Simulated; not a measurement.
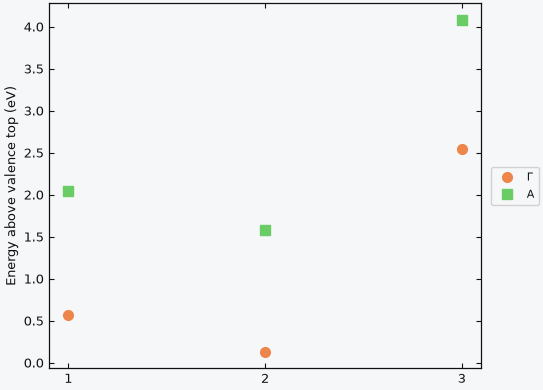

Lowest conduction level at each named k point, counted from the valence-band top at Γ, by several methods on one cell of wurtzite InAs, space group P6_3mc (No. 186), 4 atoms in the cell; a = 4.311 Å, c = 7.089 Å (hexagonal axes). All runs are without spin-orbit coupling and carry no moments.

> Which column is which method? They are r2SCANh, r2SCAN and r2SCAN50.

1 is r2SCANh; 2 is r2SCAN; 3 is r2SCAN50.

| method | program | Γ (eV) | A (eV) |
| --- | --- | --- | --- |
| r2SCAN | unnamed code | 0.13 | 1.58 |
| r2SCANh | unnamed code | 0.57 | 2.05 |
| r2SCAN50 | unnamed code | 2.54 | 4.08 |

> Does r2SCAN50 shift these levels rigidly from r2SCAN?

The shifts are +2.41 eV at Γ and +2.50 eV at A: a spread of 0.09 eV on a mean of 2.46 eV, so one shift describes them well.

Settings. r2SCAN: r2SCAN with D3(BJ) dispersion, built-in PAW, 7×7×4 k mesh, 500 eV cutoff, Fermi-Dirac smearing of 0.05 eV. r2SCANh: built-in PAW, 4×4×2 k mesh, 500 eV cutoff, Fermi-Dirac smearing of 0.05 eV. r2SCAN50: built-in PAW, 4×4×2 k mesh, 500 eV cutoff, Fermi-Dirac smearing of 0.05 eV.

These are three of the 31 methods that were run on this cell. Spin-orbit coupling is left out, which matters for In and As. The PAW data sets were made with another functional. The usual form of InAs is zincblende. r2SCANh and r2SCAN50: the k mesh is coarse, so the values aren't converged, least of all with exact exchange. LDA, GGA and most meta-GGA functionals understate gaps.

Wall times with 4 atoms in the input: r2SCAN+D3(BJ) single point, 14 s on 2 threads of Arm Neoverse V1; r2SCAN50 band structure, 15 min on 2 threads of Intel Xeon at 2.5 GHz (Skylake/Cascade Lake); r2SCANh band structure, 20 min on 2 threads of Intel Xeon at 2.5 GHz (Skylake/Cascade Lake). Each time covers all that its run computed. The hosts were shared, so the times are rough. The program was a development build.
